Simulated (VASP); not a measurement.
# Efg calculation, with input and output: Al₁₆PO₂₃ (charge −1) (part 3 of 4)

Continued. System: Al₁₆PO₂₃ (defect cell, 40 atoms in the cell, total charge −1). Method: Kohn-Sham DFT of a periodic cell, PBE, VASP PAW PBE potentials, recommended, no spin polarisation (VASP 6.6.1); cutoff 520 eV, 3×3×3 k-mesh, fermi-dirac of 0.01 eV. The structure derives from an entry of the Crystallography Open Database. It belongs to a series of runs on one base structure; here: P on a O site, charge -1, host positions.

Parts of OUTCAR, continued
```
     78       5.2038      2.00000
     79       5.3304      2.00000
     80       5.4691      2.00000
     81       5.4840      2.00000
     82       5.5407      2.00000
     83       5.6148      2.00000
     84       5.6349      2.00000
     85       5.7698      2.00000
     86       5.8370      2.00000
     87       5.8603      2.00000
     88       5.9199      2.00000
     89       5.9369      2.00000
     90       6.0362      2.00000
     91       6.0657      2.00000
     92       6.1337      2.00000
     93       6.1776      2.00000
     94       8.1256      2.00000
     95       8.6096      2.00000
     96       9.2278      2.00000
     97      14.6240      0.00000
     98      15.2021      0.00000
     99      15.3608      0.00000
    100      15.4367      0.00000
    101      15.5555      0.00000
    102      15.6523      0.00000
    103      15.7631      0.00000
    104      16.0140      0.00000
    105      16.1034      0.00000
    106      16.1442      0.00000
    107      16.2890      0.00000
    108      16.3980      0.00000
 [bands above 108 left out]

------------------------ aborting loop because EDIFF is reached ----------------------------------------

  FORCE on cell =-STRESS in cart. coord.  units (eV):
  Direction    XX          YY          ZZ          XY          YZ          ZX
  --------------------------------------------------------------------------------------
  -------------------------------------------------------------------------------------
  Total       63.7100664     63.8284772     59.6185599      0.0000000    -14.4043806      0.0000000
  in kB      300.1565309    300.7143985    280.8802618      0.0000000    -67.8631990      0.0000000
  external PRESSURE =     293.9170637 kB  Pullay stress =       0.0000000 kB

 VOLUME and BASIS-vectors are now :
 -----------------------------------------------------------------------------
  energy-cutoff  :      520.00
  volume of cell :      340.07
      direct lattice vectors                 reciprocal lattice vectors
    -4.760500000 -2.748475957  4.331866667    -0.105030984 -0.060639667  0.076949121
     4.760500000 -2.748475957  4.331866667     0.105030984 -0.060639667  0.076949121
     0.000000000  5.496951913  4.331866667     0.000000000  0.121279334  0.076949121

 POSITION                                       TOTAL-FORCE (eV/Angst)
 -----------------------------------------------------------------------------------
      0.00000     -0.00000      4.57653        -0.303905      0.074628      0.204023
      0.00000     -2.74848      8.90840        -0.025609      0.236991     -0.191817
     -2.38025      1.37424      8.90840        -3.515639     -0.177746      3.356120
      2.38025      1.37424      8.90840        -0.212091     -0.317758     -0.146095
      0.00000     -0.00000      1.92127        -0.025609     -0.236991      0.191817
      0.00000     -2.74848      6.25314        -0.303905     -0.074628     -0.204023
     -2.38025      1.37424      6.25314        -3.515639      0.177746     -3.356120
      2.38025      1.37424      6.25314        -0.212091      0.317758      0.146095
      0.00000     -0.00000      8.41907         4.410971     -6.840386      4.068112
      0.00000      2.74848      4.08720         0.045420     -0.050334      0.226955
      2.38025     -1.37424      4.08720        -0.104337     -0.214260     -0.193766
     -2.38025     -1.37424      4.08720         0.394939     -0.406761     -0.014496
      0.00000     -0.00000     11.07433         0.045420      0.050334     -0.226955
      0.00000      2.74848      6.74246         4.410971      6.840386     -4.068112
      2.38025     -1.37424      6.74246        -0.104337      0.214260      0.193766
     -2.38025     -1.37424      6.74246         0.394939      0.406761      0.014496
     -0.92030      1.37424      7.58077         0.270720      0.000000      0.000000
      3.84020      1.37424      7.58077         0.107391      0.000000      0.000000
      1.45995     -0.00000      3.24890        -0.022646     -0.059374      0.030810
      1.45995     -2.74848      7.58077        -0.022646      0.059374     -0.030810
     -0.72998     -1.48412      7.58077         0.112898     -1.432580      0.077742
     -0.72998      1.26435      3.24890        -0.049635     -0.033221     -0.180809
      1.65027      2.63859      7.58077         1.265301      0.566910      0.192918
     -3.11023      2.63859      7.58077        -2.019652      1.279863     -0.045111
      1.65027      0.10988      7.58077         1.265301     -0.566910     -0.192918
     -3.11023      0.10988      7.58077        -2.019652     -1.279863      0.045111
     -0.72998     -4.01283      7.58077        -0.049635      0.033221      0.180809
     -0.72998     -1.26435      3.24890         0.112898      1.432580     -0.077742
      0.92030     -1.37424      5.41483         0.193423      0.000000      0.000000
     -3.84020     -1.37424      5.41483        -0.210525      0.000000      0.000000
     -1.45995     -0.00000      9.74670        -0.396073     -1.367636      1.905343
     -1.45995      2.74848      5.41483        -0.396073      1.367636     -1.905343
      0.72998      1.48412      5.41483         0.710771     -0.108892     -1.072307
      0.72998     -1.26435      9.74670        -0.072806     -0.168102     -0.043547
     -1.65027     -2.63859      5.41483        -0.435547      1.018433      1.343680
      3.11023     -2.63859      5.41483         0.037137      0.169789      0.046974
     -1.65027     -0.10988      5.41483        -0.435547     -1.018433     -1.343680
      3.11023     -0.10988      5.41483         0.037137     -0.169789     -0.046974
      0.72998      4.01283      5.41483        -0.072806      0.168102      0.043547
      0.72998      1.26435      9.74670         0.710771      0.108892      1.072307
 -----------------------------------------------------------------------------------
    total drift:                               -0.007299      0.000000      0.000000

  FREE ENERGIE OF THE ION-ELECTRON SYSTEM (eV)
  ---------------------------------------------------
  free  energy   TOTEN  =      -274.8723186961 eV

  energy  without entropy=     -274.8723186961  energy(sigma->0) =     -274.87231870

 Electric field gradients (V/A^2)
---------------------------------------------------------------------
 ion       V_xx      V_yy      V_zz      V_xy      V_xz      V_yz
---------------------------------------------------------------------
   1      -3.537    -3.053     6.590    -1.307    -0.121    -1.431
   2      -2.456    -3.492     5.948     0.143    -1.067     0.445
   3     -24.147    25.793    -1.646    -2.753    42.889     2.396
   4      -3.085    -3.840     6.925     2.452    -0.784     1.794
   5      -2.456    -3.492     5.948    -0.143     1.067     0.445
   6      -3.537    -3.053     6.590     1.307     0.121    -1.431
   7     -24.147    25.793    -1.646     2.753   -42.889     2.396
   8      -3.085    -3.840     6.925    -2.452     0.784     1.794
   9       9.172   -23.093    13.921    37.003   -25.807    39.114
  10      -5.029    -1.065     6.094     0.993     2.744     0.343
  11      -2.667    -3.774     6.441    -0.614    -0.038    -1.268
  12      -2.239    -3.714     5.953    -1.891    -1.528    -2.107
  13      -5.029    -1.065     6.094    -0.993    -2.744     0.343
  14       9.172   -23.093    13.921   -37.003    25.807    39.114
  15      -2.667    -3.774     6.441     0.614     0.038    -1.268
  16      -2.239    -3.714     5.953     1.891     1.528    -2.107
  17      -5.486     2.995     2.492     0.000     0.000    30.678
  18       8.856    -4.903    -3.953     0.000     0.000   -29.877
  19       9.237    -7.090    -2.147    -1.058     1.171   -33.800
  20       9.237    -7.090    -2.147     1.058    -1.171   -33.800
  21       4.424    -8.255     3.831   -10.176    26.926    14.738
  22      -1.779     3.572    -1.793    -7.382    28.546    16.551
  23     -16.575    12.795     3.780   -11.343    29.703    16.600
  24      -7.075     5.392     1.683     4.579    27.797    16.967
  25     -16.575    12.795     3.780    11.343   -29.703    16.600
  26      -7.075     5.392     1.683    -4.579   -27.797    16.967
  27      -1.779     3.572    -1.793     7.382   -28.546    16.551
  28       4.424    -8.255     3.831    10.176   -26.926    14.738
  29      10.126    -7.108    -3.018     0.000    -0.000   -34.586
  30       9.060    -5.252    -3.808     0.000    -0.000   -34.544
  31      16.708    -4.063   -12.645    -0.358     5.756   -20.891
  32      16.708    -4.063   -12.645     0.358    -5.756   -20.891
  33      -2.029    11.460    -9.431    -6.904    36.822    16.168
  34      -3.365     7.218    -3.853    -5.215    26.859    17.697
  35       4.412     1.993    -6.404    -5.297    30.257     7.527
  36      -1.487     4.830    -3.343    -7.166    27.521    16.598
  37       4.412     1.993    -6.404     5.297   -30.257     7.527
  38      -1.487     4.830    -3.343     7.166   -27.521    16.598
  39      -3.365     7.218    -3.853     5.215   -26.859    17.697
  40      -2.029    11.460    -9.431     6.904   -36.822    16.168
---------------------------------------------------------------------

 Electric field gradients after diagonalization (V/A^2)
 (convention: |V_zz| > |V_xx| > |V_yy|)
----------------------------------------------------------------------
 ion       V_xx      V_yy      V_zz     asymmetry (V_yy - V_xx)/ V_zz
----------------------------------------------------------------------
   1      -4.717    -2.081     6.798       0.388
   2      -3.551    -2.549     6.100       0.164
   3      31.452    25.945   -57.397       0.096
   4      -6.211    -1.019     7.231       0.718
   5      -3.551    -2.549     6.100       0.164
   6      -4.717    -2.081     6.798       0.388
   7      31.452    25.945   -57.397       0.096
   8      -6.211    -1.019     7.231       0.718
   9      39.280    33.403   -72.683       0.081
  10      -5.836    -0.939     6.774       0.723
  11      -4.179    -2.417     6.597       0.267
  12      -5.593    -0.947     6.540       0.710
  13      -5.836    -0.939     6.774       0.723
  14      39.280    33.403   -72.683       0.081
  15      -4.179    -2.417     6.597       0.267
  16      -5.593    -0.947     6.540       0.710
  17     -27.936    -5.486    33.422       0.672
  18      25.453     8.856   -34.309       0.484
  19      29.395     9.113   -38.508       0.527
  20      29.395     9.113   -38.508       0.527
  21      31.344     3.304   -34.649       0.809
  22      28.819     8.612   -37.431       0.540
  23      29.279    14.855   -44.134       0.327
  24     -32.530    -1.868    34.398       0.891
  25      29.279    14.855   -44.134       0.327
  26     -32.530    -1.868    34.398       0.891
  27      28.819     8.612   -37.431       0.540
  28      31.344     3.304   -34.649       0.809
  29      29.583    10.126   -39.709       0.490
  30      30.022     9.060   -39.082       0.536
  31      19.442    10.625   -30.067       0.293
  32      19.442    10.625   -30.067       0.293
  33      33.099    14.361   -47.460       0.395
  34      27.969     8.692   -36.661       0.526
  35      29.763     4.303   -34.066       0.747
  36      27.435     9.479   -36.914       0.486
  37      29.763     4.303   -34.066       0.747
  38      27.435     9.479   -36.914       0.486
  39      27.969     8.692   -36.661       0.526
  40      33.099    14.361   -47.460       0.395
----------------------------------------------------------------------

           NMR quadrupolar parameters

 Cq : quadrupolar parameter    Cq=e*Q*V_zz/h
 eta: asymmetry parameters     (V_yy - V_xx)/ V_zz
 Q  : nuclear electric quadrupole moment in mb (millibarn)
----------------------------------------------------------------------
 ion       Cq(MHz)       eta       Q (mb)
----------------------------------------------------------------------
   1       0.016       0.388       1.000
   2       0.015       0.164       1.000
   3      -0.139       0.096       1.000
   4       0.017       0.718       1.000
   5       0.015       0.164       1.000
   6       0.016       0.388       1.000
   7      -0.139       0.096       1.000
   8       0.017       0.718       1.000
   9      -0.176       0.081       1.000
  10       0.016       0.723       1.000
  11       0.016       0.267       1.000
  12       0.016       0.710       1.000
  13       0.016       0.723       1.000
  14      -0.176       0.081       1.000
  15       0.016       0.267       1.000
  16       0.016       0.710       1.000
  17       0.081       0.672       1.000
  18      -0.083       0.484       1.000
  19      -0.093       0.527       1.000
  20      -0.093       0.527       1.000
  21      -0.084       0.809       1.000
  22      -0.091       0.540       1.000
  23      -0.107       0.327       1.000
  24       0.083       0.891       1.000
  25      -0.107       0.327       1.000
  26       0.083       0.891       1.000
  27      -0.091       0.540       1.000
  28      -0.084       0.809       1.000
  29      -0.096       0.490       1.000
  30      -0.095       0.536       1.000
  31      -0.073       0.293       1.000
  32      -0.073       0.293       1.000
  33      -0.115       0.395       1.000
  34      -0.089       0.526       1.000
  35      -0.082       0.747       1.000
  36      -0.089       0.486       1.000
  37      -0.082       0.747       1.000
  38      -0.089       0.486       1.000
  39      -0.089       0.526       1.000
  40      -0.115       0.395       1.000
----------------------------------------------------------------------
```

CONTCAR
```
Al16PO23
   1.00000000000000
    -4.7605000000000004   -2.7484759565000001    4.3318666666999999
     4.7605000000000004   -2.7484759565000001    4.3318666666999999
     0.0000000000000000    5.4969519129000002    4.3318666666999999
  Al              P               O
    16     1    23
Direct
     0.3521599999999978    0.3521599999999978    0.3521599999999978
     0.8521599999999978    0.8521599999999978    0.3521599999999978
     0.8521599999999978    0.3521599999999978    0.8521599999999978
     0.3521599999999978    0.8521599999999978    0.8521599999999978
     0.1478400000000022    0.1478400000000022    0.1478400000000022
     0.6478400000000022    0.6478400000000022    0.1478400000000022
     0.6478400000000022    0.1478400000000022    0.6478400000000022
     0.1478400000000022    0.6478400000000022    0.6478400000000022
     0.6478400000000022    0.6478400000000022    0.6478400000000022
     0.1478400000000022    0.1478400000000022    0.6478400000000022
     0.1478400000000022    0.6478400000000022    0.1478400000000022
     0.6478400000000022    0.1478400000000022    0.1478400000000022
     0.8521599999999978    0.8521599999999978    0.8521599999999978
     0.3521599999999978    0.3521599999999978    0.8521599999999978
     0.3521599999999978    0.8521599999999978    0.3521599999999978
     0.8521599999999978    0.3521599999999978    0.3521599999999978
     0.5966600000000000    0.4033400000000000    0.7500000000000000
     0.0966600000000000    0.9033400000000000    0.7500000000000000
     0.0966600000000000    0.4033400000000000    0.2500000000000000
     0.5966600000000000    0.9033400000000000    0.2500000000000000
     0.7500000000000000    0.5966600000000000    0.4033400000000000
     0.2500000000000000    0.0966600000000000    0.4033400000000000
     0.2500000000000000    0.5966600000000000    0.9033400000000000
     0.7500000000000000    0.0966600000000000    0.9033400000000000
     0.4033400000000000    0.7500000000000000    0.5966600000000000
     0.9033400000000000    0.2500000000000000    0.5966600000000000
     0.9033400000000000    0.7500000000000000    0.0966600000000000
     0.4033400000000000    0.2500000000000000    0.0966600000000000
     0.4033400000000000    0.5966600000000000    0.2500000000000000
     0.9033400000000000    0.0966600000000000    0.2500000000000000
     0.9033400000000000    0.5966600000000000    0.7500000000000000
     0.4033400000000000    0.0966600000000000    0.7500000000000000
     0.2500000000000000    0.4033400000000000    0.5966600000000000
     0.7500000000000000    0.9033400000000000    0.5966600000000000
     0.7500000000000000    0.4033400000000000    0.0966600000000000
     0.2500000000000000    0.9033400000000000    0.0966600000000000
     0.5966600000000000    0.2500000000000000    0.4033400000000000
     0.0966600000000000    0.7500000000000000    0.4033400000000000
     0.0966600000000000    0.2500000000000000    0.9033400000000000
     0.5966600000000000    0.7500000000000000    0.9033400000000000

  0.00000000E+00  0.00000000E+00  0.00000000E+00
  0.00000000E+00  0.00000000E+00  0.00000000E+00
  0.00000000E+00  0.00000000E+00  0.00000000E+00
  0.00000000E+00  0.00000000E+00  0.00000000E+00
  0.00000000E+00  0.00000000E+00  0.00000000E+00
  0.00000000E+00  0.00000000E+00  0.00000000E+00
  0.00000000E+00  0.00000000E+00  0.00000000E+00
  0.00000000E+00  0.00000000E+00  0.00000000E+00
  0.00000000E+00  0.00000000E+00  0.00000000E+00
  0.00000000E+00  0.00000000E+00  0.00000000E+00
  0.00000000E+00  0.00000000E+00  0.00000000E+00
  0.00000000E+00  0.00000000E+00  0.00000000E+00
  0.00000000E+00  0.00000000E+00  0.00000000E+00
  0.00000000E+00  0.00000000E+00  0.00000000E+00
  0.00000000E+00  0.00000000E+00  0.00000000E+00
  0.00000000E+00  0.00000000E+00  0.00000000E+00
  0.00000000E+00  0.00000000E+00  0.00000000E+00
  0.00000000E+00  0.00000000E+00  0.00000000E+00
  0.00000000E+00  0.00000000E+00  0.00000000E+00
  0.00000000E+00  0.00000000E+00  0.00000000E+00
  0.00000000E+00  0.00000000E+00  0.00000000E+00
  0.00000000E+00  0.00000000E+00  0.00000000E+00
  0.00000000E+00  0.00000000E+00  0.00000000E+00
  0.00000000E+00  0.00000000E+00  0.00000000E+00
  0.00000000E+00  0.00000000E+00  0.00000000E+00
  0.00000000E+00  0.00000000E+00  0.00000000E+00
  0.00000000E+00  0.00000000E+00  0.00000000E+00
  0.00000000E+00  0.00000000E+00  0.00000000E+00
  0.00000000E+00  0.00000000E+00  0.00000000E+00
  0.00000000E+00  0.00000000E+00  0.00000000E+00
  0.00000000E+00  0.00000000E+00  0.00000000E+00
  0.00000000E+00  0.00000000E+00  0.00000000E+00
  0.00000000E+00  0.00000000E+00  0.00000000E+00
  0.00000000E+00  0.00000000E+00  0.00000000E+00
  0.00000000E+00  0.00000000E+00  0.00000000E+00
  0.00000000E+00  0.00000000E+00  0.00000000E+00
  0.00000000E+00  0.00000000E+00  0.00000000E+00
  0.00000000E+00  0.00000000E+00  0.00000000E+00
  0.00000000E+00  0.00000000E+00  0.00000000E+00
  0.00000000E+00  0.00000000E+00  0.00000000E+00
```

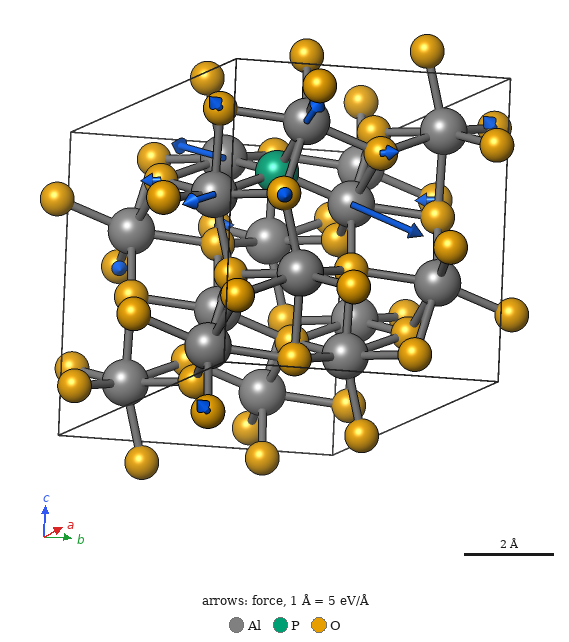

Fig. 1: Forces on the atoms as blue arrows (ball-and-stick view of the cell of the calculation, seen at an oblique angle; bonded neighbours outside the cell are drawn too); the smallest are left out. The largest act on Al9, Al14 (9.10 eV/Å); Al3, Al7 (4.86 eV/Å). Atoms are counted from 1 in the order of the input and aren't labelled in the picture. The geometry is not a stationary point of this energy.

This output came from the following input.

INCAR
```
SYSTEM = Al16PO23
PREC = Accurate ; ENCUT = 520
EDIFF = 1E-8 ; ISMEAR = -1
SIGMA = 0.01 ; LREAL = Auto
LASPH = .True. ; NELM = 100
ALGO = Fast ; ISIF = 2
LWAVE = .False. ; LCHARG = .False.
GGA = PE ; LEFG = .True.
NELECT = 192.0 ; NBANDS = 122
```

KPOINTS
```
Automatic mesh
0
Gamma
  3 3 3
  0 0 0
```

Timing: the VASP run behind this (40 atoms in its input) took 6 min of wall time on one MPI rank of Intel Xeon 6975P-C (Granite Rapids). Command: `mpirun -np 1 vasp_std > vasp.out`. The machine was shared with other jobs.
